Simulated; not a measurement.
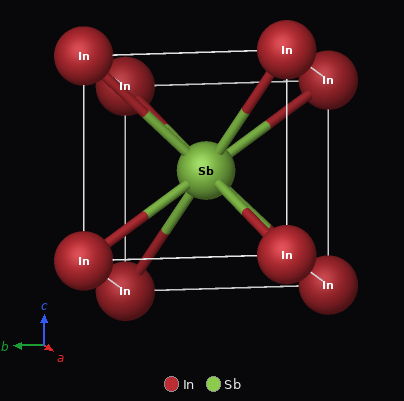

The image is a ball-and-stick drawing of a crystal, viewed from a general direction. The parallelepiped is the conventional unit cell. Cell: a = 4.112 Å, b = 4.112 Å, c = 4.112 Å, α = 90.00°, β = 90.00°, γ = 90.00°.

What does the picture show?

It has the composition InSb. The lattice is primitive cubic and the space group Pm-3m (No. 221). Among the common structure types it is caesium chloride (CsCl, B2) type. Cell content 1 In, 1 Sb; Z = 1. Each In atom has eight Sb in a cubic arrangement at about 3.6 Å around it. Sb is coordinated by eight In in a cubic arrangement at about 3.6 Å. The bonds build a three-dimensional framework.

Provenance: a structure listed in the Materials Project. The cell was then strained or its atoms displaced on purpose. The program was used for an electronic-structure calculation on it.

At this level of theory the cell isn't at rest (stretched, at -8 GPa), so its distances can differ from those at equilibrium, the more so the softer the solid.

Run time: the PBEsol single point behind this (2 atoms in its input) took 2.3 s of wall time on one thread (processor not recorded). The program was a development build.
